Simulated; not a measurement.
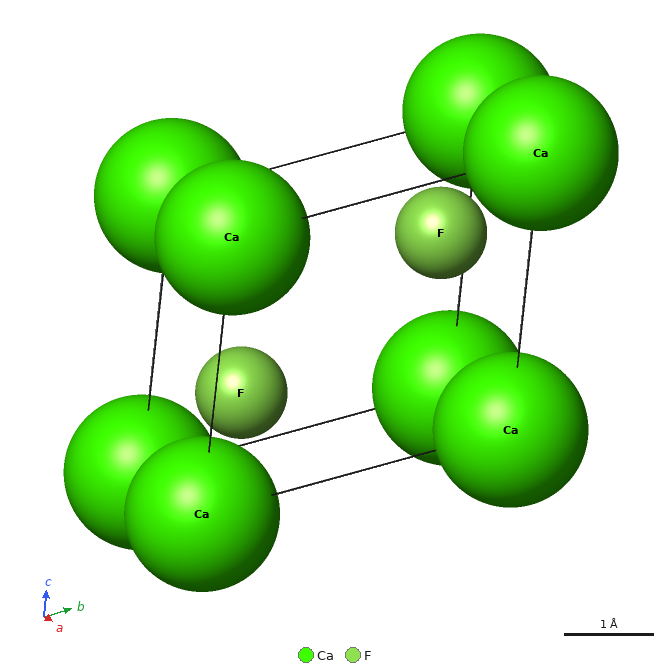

We look at a spheres-only model of the crystal slightly off an axis. Atoms at the boundary of the simulation cell (the box) are drawn once for each face, edge or corner they touch.

```
CELL_PARAMETERS angstrom
0.00000 2.75762 2.75762
2.75762 0.00000 2.75762
2.75762 2.75762 0.00000
ATOMIC_POSITIONS crystal
Ca 0.00000 0.00000 0.00000
F 0.25000 0.25000 0.25000
F 0.75000 0.75000 0.75000
```

Run with DFT, PAW plane waves, r2SCAN and these settings: a basis cut at 500 eV, k-grid 8×8×8, Fermi-Dirac smearing of 0.1 eV, no spin polarisation.

> What net charge does each kind of atom have (Bader)?

Ca +1.70 e; F -0.85 e.

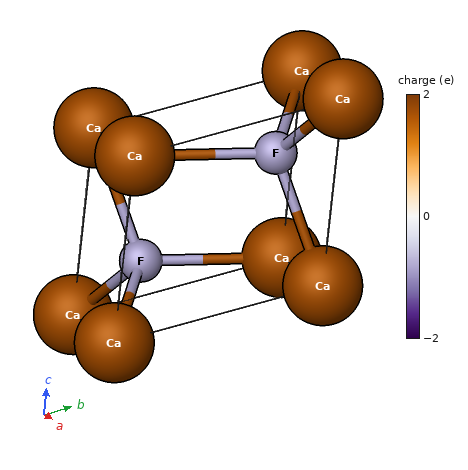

The atoms coloured by those charges.

The model is a measured structure from the Crystallography Open Database, scaled to 102.9 % of the listed volume; its atoms and cell weren't optimised. The program was used for an electronic-structure calculation on it.

Run time: the run behind this (3 atoms in its input) took 12 s of wall time on one thread (processor not recorded). The program was a development build.
